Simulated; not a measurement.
**BaTiO$_{3}$: single-point calculation**

- system: BaTiO$_{3}$ (Pm-3m, 5 atoms in the cell)
- method: DFT PBE, scalar-relativistic, plane waves, PAW, spin-polarised

The structure derives from an entry of the Crystallography Open Database.

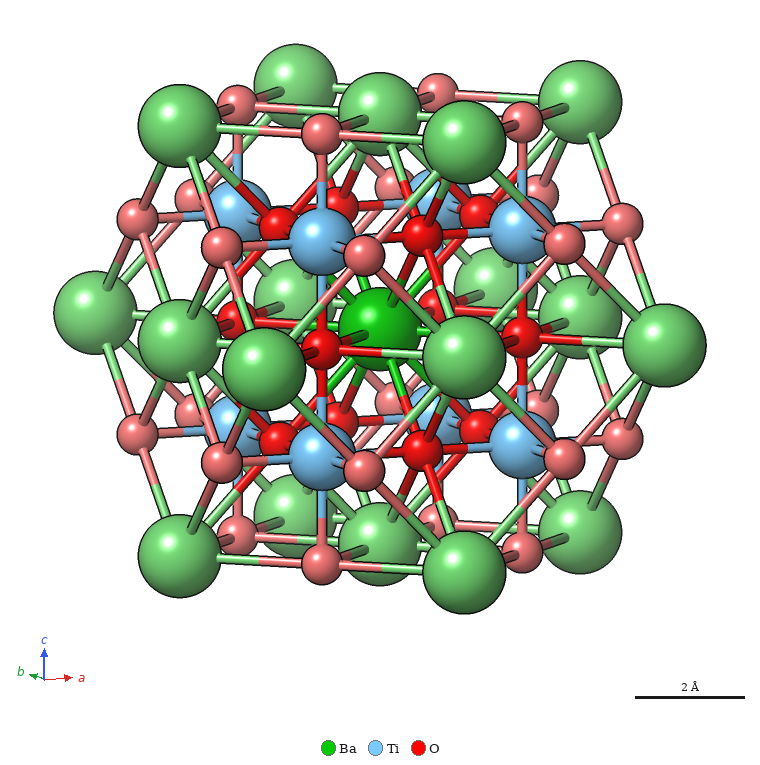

Fig. 1: The structure (ball-and-stick view of the cell of the calculation, seen slightly off an axis; neighbours outside the cell are drawn fainter). An atom can appear more than once, as a periodic image.

### Results in brief

```tsv
quantity	value
outcome	converged
space group (tolerance 0.01 Å)	Pm-3m (221)
electrons treated	40
free energy	−10159.5475 eV
Fermi energy	11.149 eV
gap on the k-point mesh	1.79 eV
net moment of the cell	0.00 μB
integrated absolute moment	0.00 μB
pressure	1.53 GPa
largest force (length of the vector)	under 0.001 eV/Å
hardware	4 threads of Intel Xeon (Granite Rapids), 32 GiB of memory available, shared host
wall time	1 s (CPU time 3 s)
peak memory	0.41 GiB
```

### Notes

Warnings of the run: starting moments were lost or changed.

### The input
```yaml
crystal:
  lattice:
    - [4.0073, 0.0, 0.0]
    - [0.0, 4.0073, 0.0]
    - [0.0, 0.0, 4.0073]
  atoms:
    - { symbol: Ba, position: [0.5, 0.5, 0.5] }
    - { symbol: Ti, position: [0.0, 0.0, 0.0], spin: 1.0 }
    - { symbol: O, position: [0.5, 0.0, 0.0] }
    - { symbol: O, position: [0.0, 0.5, 0.0] }
    - { symbol: O, position: [0.0, 0.0, 0.5] }
basis:
  ecutwfc: 420
kpoints:
  mp_grid: { grid: [4, 4, 4] }
hamiltonian:
  xc: pbe
scf:
  occupations: { method: gaussian, width: 0.1 }
  lower_state_search: "off"
output:
  forces: true
  stress: true
  eigenvalues: true
  populations: true
magnetization:
  spin_polarized: true
```

Command:
```bash
dft run input.yaml --threads 4 --pin off --max-ram 10240MiB --backend cpu --events-out ev --progress --plain --runs-dir out
```

### Output
```
Engine: dft, x86_64-unknown-linux-gnu
Pseudopotentials: kind: paw
Pseudopotential: Ba, paw, valence charge 10, recommended cutoff 420 eV (normal), Ba.paw
Pseudopotential: Ti, paw, valence charge 12, recommended cutoff 420 eV (normal), Ti.paw
Pseudopotential: O, paw, valence charge 6, recommended cutoff 420 eV (normal), O.paw
Functional definition: PBE
  parameter kappa = 0.804
  parameter beta = 0.06672455060314922
  exchange = pbe_x(kappa = kappa, mu = beta*pi^2/3)
  correlation = pbe_c(beta = beta)
Crystal: 5 atoms, lattice volume = 64.351 Å³
Basis set: ecut = 420 eV, 1237 PW (Γ), exchange–correlation on 54×54×54 points (8 copies of the dense FFT grid, shifted against one another)
Bands: 26, of which v1, the nominal top of the filled ones, is band 20 counted from 1 (19 counted from 0)
Symmetry: 48 space group operations
Space group: Pm-3m (ITA 221), of the structure as read, at distance tolerance 4.0e-5 Å
Magnetic group: BNS 221.92 (UNI 1594), of the structure as read, at distance tolerance 4.0e-5 Å
k-points: 10 of 64
Non-local potential: Ba, projectors of the file, l = 0: 3, l = 1: 2, l = 2: 2, l = 3: 2
Non-local potential: Ti, projectors of the file, l = 0: 3, l = 1: 2, l = 2: 3, l = 3: 1
Non-local potential: O, projectors of the file, l = 0: 2, l = 1: 2, l = 2: 1
PAW form: soft (Blöchl's): semilocal exchange-correlation on the pseudo side does not see the compensation charge
PAW one-centre angular grid: Ba, 194 points (default); XC on 64 Gauss nodes
PAW one-centre angular grid: Ti, 590 points (default); XC on 64 Gauss nodes
PAW one-centre angular grid: O, 110 points (default); XC on 64 Gauss nodes
Initial density: superposition of atomic densities (chi_scale 0.1, normalization cell, long waves kept (reshape's long-wave potential 0.00 eV rms))
Starting moments: Σ|m| = 1 μB on 1 of 5 sites
Initial wavefunctions: pseudopotential atomic-orbital guess
Functional: x = pbe(κ = 0.804, μ = 0.2195149727645171), c = pbe(β = 0.06672455060314922)
SCF iter   1: F=—  HF=-10159.738596 eV  |F-HF|=—  |Δ(HF+E_count)|=         —  Δρ=4.96e-2 (↑4.96e-2 ↓2.88e-2)  dr2=1.99e0  dr2_m=5.88e-1  M=0.000 μB ∫|m|=0.217 μB  β_m=0.30  ethr=3.10e-3  ⟨swp⟩=6.8  Hψ=2691  notcnv=0
preconditioner: auto → Resta (q_TF=auto, 2.520 Å⁻¹)  ε∞=5.6  [insulator: Δε(μ)=2.026 eV  Ē_g=11.870 eV  σ=0.100 eV  W_gap=1.00  n_scr=18 (ndim 8)  ℏωp=25.4 eV  f_vac=0.000  D(μ)=0.00/eV (n_scr^D=0)  ε∞_Penn≈5.6]
spin=Collinear: Resta preconditioning applied to the charge; magnetization (m = ρ↑ − ρ↓) channel mixes plain (no charge-response kernel on spin).
SCF iter   2: F=—  HF=-10159.580359 eV  |F-HF|=—  |Δ(HF+E_count)|=   1.58e-1  Δρ=3.24e-2 (↑3.24e-2 ↓2.36e-2)  dr2=8.73e-1  dr2_m=3.00e-1  M=0.000 μB ∫|m|=0.193 μB  β_m=0.30  ethr=3.10e-3  ⟨swp⟩=2.2  Hψ=771  notcnv=0  defer=34
SCF iter   3: F=—  HF=-10159.499780 eV  |F-HF|=—  |Δ(HF+E_count)|=   8.06e-2  Δρ=2.02e-2 (↑1.39e-2 ↓2.02e-2)  dr2=1.01e-1  dr2_m=1.52e-1  M=0.000 μB ∫|m|=0.176 μB  β_m=0.30  ethr=2.18e-3  ⟨swp⟩=3.0  Hψ=951  notcnv=0  defer=35
SCF iter   4: F=—  HF=-10159.517857 eV  |F-HF|=—  |Δ(HF+E_count)|=   1.81e-2  Δρ=1.25e-2 (↑1.25e-2 ↓1.24e-2)  dr2=2.62e-2  dr2_m=8.48e-2  M=0.000 μB ∫|m|=0.134 μB  β_m=0.30  ethr=2.52e-4  ⟨swp⟩=2.0  Hψ=934  notcnv=0  defer=35
SCF iter   5: F=—  HF=-10159.533884 eV  |F-HF|=—  |Δ(HF+E_count)|=   1.60e-2  Δρ=1.11e-2 (↑6.79e-3 ↓1.11e-2)  dr2=2.11e-2  dr2_m=4.55e-2  M=0.000 μB ∫|m|=0.112 μB  β_m=0.30  ethr=6.55e-5  ⟨swp⟩=2.1  Hψ=875  notcnv=0  defer=34
SCF iter   6: F=—  HF=-10159.538669 eV  |F-HF|=—  |Δ(HF+E_count)|=   4.79e-3  Δρ=6.89e-3 (↑6.89e-3 ↓6.43e-3)  dr2=7.03e-4  dr2_m=2.58e-2  M=0.000 μB ∫|m|=0.087 μB  β_m=0.30  ethr=5.28e-5  ⟨swp⟩=2.0  Hψ=863  notcnv=0  defer=33
SCF iter   7: F=—  HF=-10159.543372 eV  |F-HF|=—  |Δ(HF+E_count)|=   4.70e-3  Δρ=5.27e-3 (↑4.60e-3 ↓5.27e-3)  dr2=4.77e-4  dr2_m=1.43e-2  M=0.000 μB ∫|m|=0.070 μB  β_m=0.30  ethr=1.76e-6  ⟨swp⟩=2.5  Hψ=949  notcnv=0  defer=33
Mixer restart at iter 7: flushing history
spin-set hold released at iteration 7 (site moments contracting): the magnetisation degrees of freedom join the quasi-Newton model from the next iteration; the mixer history was flushed
SCF iter   8: F=—  HF=-10159.545461 eV  |F-HF|=—  |Δ(HF+E_count)|=   2.09e-3  Δρ=3.72e-3 (↑3.70e-3 ↓3.72e-3)  dr2=1.20e-5  dr2_m=8.12e-3  M=0.000 μB ∫|m|=0.056 μB  β_m=0.65  ethr=1.19e-6  ⟨swp⟩=1.6  Hψ=650  notcnv=0  defer=33
SCF iter   9: F=—  HF=-10159.549084 eV  |F-HF|=—  |Δ(HF+E_count)|=   3.62e-3  Δρ=1.67e-3 (↑7.14e-4 ↓1.67e-3)  dr2=3.78e-3  dr2_m=1.39e-4  M=0.000 μB ∫|m|=0.013 μB  β_m=0.51  ethr=3.00e-8  ⟨swp⟩=3.0  Hψ=1238  notcnv=0  defer=33
SCF iter  10: F=—  HF=-10159.548467 eV  |F-HF|=—  |Δ(HF+E_count)|=   6.18e-4  Δρ=3.37e-4 (↑3.37e-4 ↓3.13e-4)  dr2=1.37e-6  dr2_m=6.20e-5  M=0.000 μB ∫|m|=0.008 μB  β_m=0.76  ethr=3.00e-8  ⟨swp⟩=3.0  Hψ=1184  notcnv=0  defer=33
SCF iter  11: F=—  HF=-10159.547448 eV  |F-HF|=—  |Δ(HF+E_count)|=   1.02e-3  Δρ=1.06e-4 (↑8.76e-5 ↓1.06e-4)  dr2=3.46e-7  dr2_m=5.40e-6  M=0.000 μB ∫|m|=0.003 μB  β_m=0.88  ethr=3.43e-9  ⟨swp⟩=3.1  Hψ=1064  notcnv=0  defer=33
iter 12 did not close the SCF: its close was put off for a magnetic moment that had not settled (scf_convergence_deferred on its scf_iter line)
SCF iter  12: F=-10159.547452 eV  HF=-10159.547452 eV  |F-HF|=4.53e-10  |Δ(HF+E_count)|=   3.61e-6  Δρ=7.07e-6 (↑7.07e-6 ↓5.98e-6)  dr2=1.43e-8  dr2_m=2.06e-8  M=0.000 μB ∫|m|=0.000 μB  β_m=0.88  ethr=2.50e-10  ⟨swp⟩=10.9  Hψ=3023  notcnv=0
iter 13 did not close the SCF: its close was put off for a magnetic moment that had not settled (scf_convergence_deferred on its scf_iter line)
SCF iter  13: F=-10159.547452 eV  HF=-10159.547452 eV  |F-HF|=2.20e-9  |Δ(HF+E_count)|=   1.67e-8  Δρ=2.33e-6 (↑1.18e-6 ↓2.33e-6)  dr2=3.96e-9  dr2_m=9.98e-10  M=0.000 μB ∫|m|=0.000 μB  β_m=0.88  ethr=3.58e-11  ⟨swp⟩=1.6  Hψ=1561  notcnv=0
iter 14 did not close the SCF: its close was put off for a magnetic moment that had not settled (scf_convergence_deferred on its scf_iter line)
SCF iter  14: F=-10159.547452 eV  HF=-10159.547452 eV  |F-HF|=2.38e-10  |Δ(HF+E_count)|=  3.84e-10  Δρ=6.32e-7 (↑6.32e-7 ↓4.13e-7)  dr2=3.83e-10  dr2_m=5.20e-11  M=0.000 μB ∫|m|=0.000 μB  β_m=0.89  ethr=9.91e-12  ⟨swp⟩=1.1  Hψ=1442  notcnv=0
SCF iter  15: F=-10159.547452 eV  HF=-10159.547452 eV  |F-HF|=3.64e-12  |Δ(HF+E_count)|=  3.64e-11  Δρ=9.04e-8 (↑9.04e-8 ↓5.34e-8)  dr2=1.30e-11  dr2_m=8.64e-13  M=0.000 μB ∫|m|=0.000 μB  ethr=1.00e-12  ⟨swp⟩=1.1  Hψ=1288  notcnv=0
WARN: the starting moments were not kept: the SCF closed with an absolute magnetisation of 9.9e-7 μB, where they sum to 1 μB in size (1 site). That is at most 0.1 of that sum. Measured as dr2_m measures the in/out step, that magnetisation stands 1.8e-13 eV from none, at or under the dr2_threshold of 1.0e-7 eV: it is no larger than a step whose dr2_m would equal this threshold. The system may hold no moment; this SCF shows only that its start led to no more than that. To try another start: raise the starting moments (crystal.atoms[].spin, magnetization.per_species, magnetization.initial_magnetization, or on a non-collinear deck that types none of these the spinor_matrix: blocks that start its atoms; where the total moment is fixed, keep their sum and leave initial_magnetization as it is; typed ones take the place of any that the run laid by itself, positive ones on a crystal's lanthanoids without a Hubbard term where scf.initial_density.shell_occupations: [] is typed) or, if the notice of its spin-set hold's release reads "site moments contracting" or "site moments show no strong build", lengthen the hold (scf.mixing.spin_hold: { on: { confirm: 4 } }). Each may lead to a state that holds a moment. A second SCF, from the converged charge density, with the starting moments and any scf.initial_density.shell_occupations laid on it anew, would have followed, and was not run: the deck does not ask for one (magnetization.retry_lost_moments is false, the default). To let it run, set magnetization.retry_lost_moments: true and run the deck again, where that key's refused combinations let it; where memory then withholds it, that run's warning says so.
SCF 1 converged in 15 iterations: F = -10159.547452 eV  dr2 = 1.30e-11
  greatest PAW one-centre occupation: 0.999 electrons in one spin orbital (limit 2), on the Ti atom at site 1 (counted from 0), in its partial waves of l = 0
```

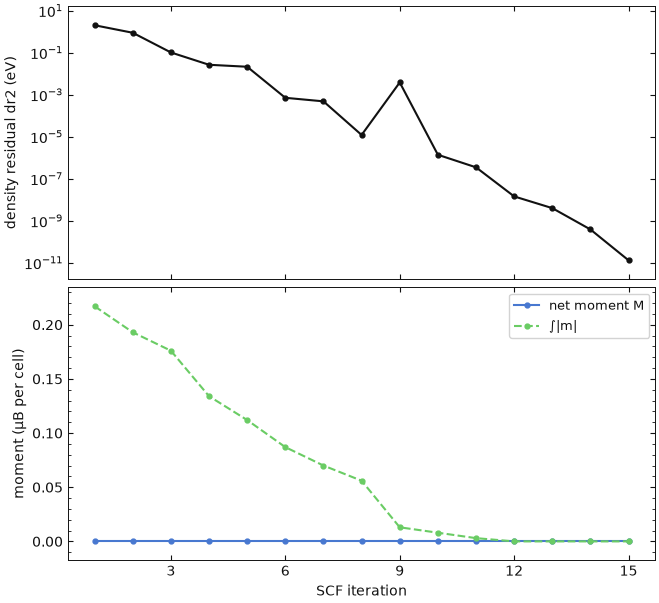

Fig. 2: Convergence of the self-consistent field: density residual dr2 and magnetic moment against the SCF iteration. The residual comes down, with one marked jump up, by a factor of about 300, at step 9. The net moment stays at 0.0 μB per cell, and ∫|m| falls to zero.

```
SCF converged after 15 iterations
Magnetization: 0.0000 μB (20.0000 up, 20.0000 down)
Absolute magnetization: 0.0000 μB (∫|ρ↑−ρ↓|, with the PAW one-centre terms)
Spin contamination: 0.0000 ħ² per cell (⟨S²⟩ above its minimum at these occupations)
Per-site moments (μB) at R_I (Å): [(1.6047971364905628e-8, 1.1688554642526514), (-2.4255413991549506e-7, 0.826505625), (1.2784729268566607e-7, 0.826505625), (1.2784729264609266e-7, 0.826505625), (1.278472927679306e-7, 0.826505625)]
Free energy (F): -10159.547452 eV
Harris-Foulkes:  -10159.547452 eV  (|F-HF|=3.64e-12)
Internal energy: -10159.547452 eV  (E = F + TS)
E sigma→0 (E₀):  -10159.547452 eV
Fermi energy:    11.149439 eV
--- Per-component energies (eV) ---
  E_band       = -142.319148
  E_kinetic    = 969.503889
  E_local      = -2097.850112  (includes V_loc(G=0)·N_el)
  E_nonlocal   = 203.355569
  E_hartree    = 818.685284
  E_xc         = -491.408000
  E_vxc        = -546.060954  (∫ρ·V_xc dr)
  E_paw        = -6744.349533  (= ΣΔE_a)
  E_vpaw       = -308.645370  (= ΣTr[D̂ρ^β])
  E_aug_tail   = 0.007341  (compensation charges beyond the density's cutoff)
  E_ewald      = -2817.491890
  E_smearing   = -0.000000  (= −TS)
  E_closure    = 0.000000  (closes the sum)
  Σ components = -10159.547452   (vs F -10159.547452, Δ=0.00e0)
--- Forces (eV/Å), atoms counted from 1 ---
  atom   1  Ba     0.00000000    -0.00000000    -0.00000000
  atom   2  Ti    -0.00000000     0.00000000     0.00000000
  atom   3  O     -0.00000000    -0.00000000     0.00000000
  atom   4  O      0.00000000     0.00000000    -0.00000000
  atom   5  O      0.00000000     0.00000000     0.00000000
  max |Σ_I F_I| component: 2.31e-29 eV/Å
--- Stress (GPa, compression-positive) ---
        1.528486       0.000000       0.000000
        0.000000       1.528486       0.000000
        0.000000       0.000000       1.528486
  P = ⅓ Tr σ = 1.5285 GPa (15.285 kbar)
--- Band table (eV; the first three rows and the last of 20) ---
  k-point 0 ↑: bands = ["-46.3286", "-22.5459", "-22.5459", "-22.5459", "-14.3865", "-6.5775", "-5.9075", "-5.9075", "0.4207", "0.4207", "0.4207", "7.9932", "7.9932", "7.9932", "9.1536", "9.1536", "9.1536", "10.1473", "10.1473", "10.1473", "12.0420", "12.0420", "12.0420", "14.1815", "14.1815", "15.4261"]
  k-point 1 ↑: bands = ["-46.3282", "-22.5712", "-22.5449", "-22.5449", "-14.3275", "-6.6477", "-5.8914", "-5.8133", "0.5037", "0.5037", "0.6267", "7.1283", "7.8158", "7.8158", "8.6848", "8.6848", "8.7486", "9.0641", "9.8212", "9.8212", "12.1037", "12.9854", "12.9854", "14.1840", "15.3882", "16.3830"]
  k-point 2 ↑: bands = ["-46.3278", "-22.5963", "-22.5439", "-22.5439", "-14.2668", "-6.8006", "-5.8752", "-5.6098", "0.5912", "0.5912", "0.8285", "6.3027", "7.5395", "7.5395", "8.3637", "8.4069", "8.4506", "8.4506", "9.5839", "9.5839", "12.1679", "13.7529", "13.7529", "14.1862", "16.1883", "17.4388"]
  k-point 9 ↓: bands = ["-46.3262", "-22.5905", "-22.5905", "-22.5905", "-14.1241", "-5.6728", "-5.6728", "-5.6728", "-0.2904", "-0.2904", "-0.2904", "5.8183", "6.4602", "6.4602", "7.9149", "7.9149", "7.9149", "10.2568", "10.2568", "10.2568", "14.4261", "14.4261", "14.4261", "17.0764", "17.0764", "17.0764"]
--- Löwdin populations: 5 sites ---
  site symbol       q [e]    m [muB]
     0     Ba      8.2270     0.0000
     1     Ti     10.7764    -0.0000
     2      O      6.8798     0.0000
     3      O      6.8798     0.0000
     4      O      6.8798     0.0000
  spilling = 0.008927 (of n_electrons = 40.000000)
```

### File populations.tsv
```
# site	symbol	l	j	q_up	q_dn
# orbitals = lowdin
# n_electrons = 40.000000
# spilling = 0.008927
0	Ba	0_5S	-	0.961932	0.961932
0	Ba	0_6S	-	0.176920	0.176920
0	Ba	1_5P	-	2.974657	2.974657
1	Ti	0_3S	-	0.955168	0.955168
1	Ti	0_4S	-	0.249921	0.249921
1	Ti	1_3P	-	2.994073	2.994073
1	Ti	2_3D	-	1.189054	1.189054
2	O	0_2S	-	0.899487	0.899487
2	O	1_2P	-	2.540428	2.540428
3	O	0_2S	-	0.899487	0.899487
3	O	1_2P	-	2.540428	2.540428
4	O	0_2S	-	0.899487	0.899487
4	O	1_2P	-	2.540428	2.540428
```

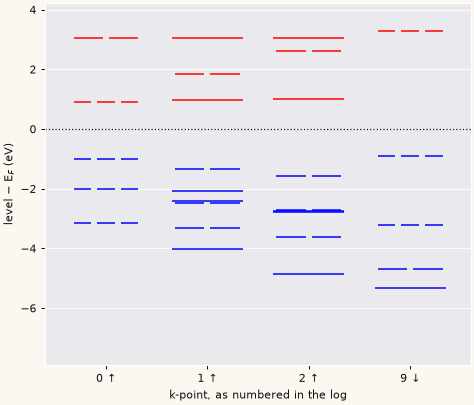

Fig. 3: Kohn–Sham levels near the Fermi level (dotted) at the few k-points that the log prints; levels within 0.02 eV of each other stand side by side. Among these points the highest filled and lowest empty levels are 1.79 eV apart, which is the gap on the mesh.
